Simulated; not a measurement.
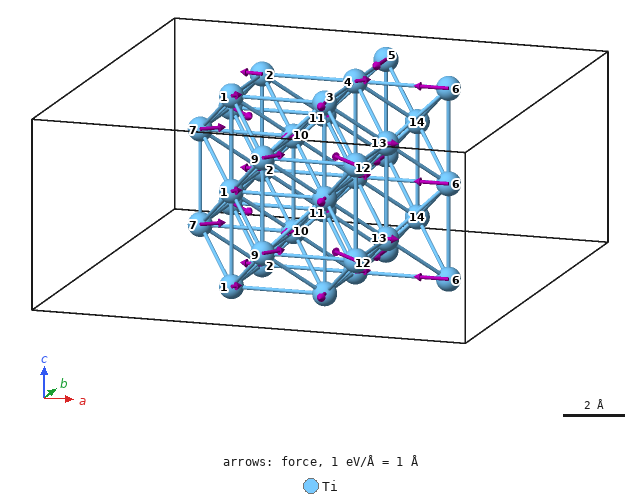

Starting geometry of a wire of composition Ti with the computed forces as purple arrows. A ball-and-stick model of the 2 repeat of the cell, with the vacuum cut short, seen slightly off an axis.

Case: wire along [0 0 1], 14 atoms a period.

These are results of DFT PBE, scalar-relativistic, plane waves, PAW, not measurements.

The input:
```yaml
crystal:
  lattice:
    - [17.1, 0.0, 0.0]
    - [0.0, 17.4, 0.0]
    - [0.0, 0.0, 3.255505526]
  atoms:
    - { symbol: Ti, position: [0.3572146699, 0.3596764859, 0.0] }
    - { symbol: Ti, position: [0.3572146699, 0.5467745047, 0.0] }
    - { symbol: Ti, position: [0.54759511, 0.3596764859, 0.0] }
    - { symbol: Ti, position: [0.54759511, 0.5467745047, 0.0] }
    - { symbol: Ti, position: [0.54759511, 0.7338725234, 0.0] }
    - { symbol: Ti, position: [0.7379755501, 0.5467745047, 0.0] }
    - { symbol: Ti, position: [0.2620244499, 0.4532254953, 0.5] }
    - { symbol: Ti, position: [0.2620244499, 0.6403235141, 0.5] }
    - { symbol: Ti, position: [0.45240489, 0.2661274766, 0.5] }
    - { symbol: Ti, position: [0.45240489, 0.4532254953, 0.5] }
    - { symbol: Ti, position: [0.45240489, 0.6403235141, 0.5] }
    - { symbol: Ti, position: [0.6427853301, 0.2661274766, 0.5] }
    - { symbol: Ti, position: [0.6427853301, 0.4532254953, 0.5] }
    - { symbol: Ti, position: [0.6427853301, 0.6403235141, 0.5] }
basis:
  ecutwfc: 420
kpoints:
  mp_grid: { grid: [1, 1, 17] }
hamiltonian:
  xc: pbe
scf:
  occupations: { method: gaussian, width: 0.05 }
output:
  forces: true
  stress: true
  eigenvalues: true
  populations: true
  write_density: true
  write_potential: true
  elf: true
  volumetric_format: npy
relax:
  adjacent_minimum: "off"
  f_tol: 0.02
  max_steps: 45
  cell: { fix: [a, b, alpha, beta, gamma], stress_tol: 0.03 }
```

Launched with:
```bash
dft run input.yaml --threads 4 --pin off --max-ram 11264MiB --backend cpu --events-out ev --progress --plain --runs-dir out
```

> Is this structure relaxed? If not, where do the atoms go?

It isn't relaxed: the largest force vector, on Ti atoms, is 1.64 eV/Å. The final displacements follow the starting forces only in part (cosine between the two patterns 0.42). Ti1 moves most relative to the layer's centre: 0.43 Å. Along the periodic axis the drawn cell goes c 6.511 → 5.787 Å (−11.1 %). Near-neighbour distances that change, for instance: Ti10–Ti10 3.256 → 2.893 Å, Ti1–Ti2 3.256 → 3.570 Å, Ti12–Ti13 3.256 → 2.977 Å, Ti7–Ti10 3.256 → 2.989 Å. Bond angles that change, for instance: Ti7–Ti8–Ti11 90.0° → 100.8°, Ti2–Ti8–Ti2 70.5° → 68.5°. Over 8 accepted moves (10 points after the start) the energy falls by 2.208 eV per cell of the calculation. Largest force component: 1.2 eV/Å at the start, 0.0085 eV/Å at the end. The line search rejected the trial step at point 8 of the run, counted from 0. The SCF was repeated once at an unchanged geometry on a basis and grid sized afresh for the cell, which shifted the energy by 4.8 meV per cell of the calculation at most. The run took 2.3 min on 4 threads of AMD EPYC 9R45 96-Core Processor (Zen 5) (shared host), peak memory 2.4 GiB.
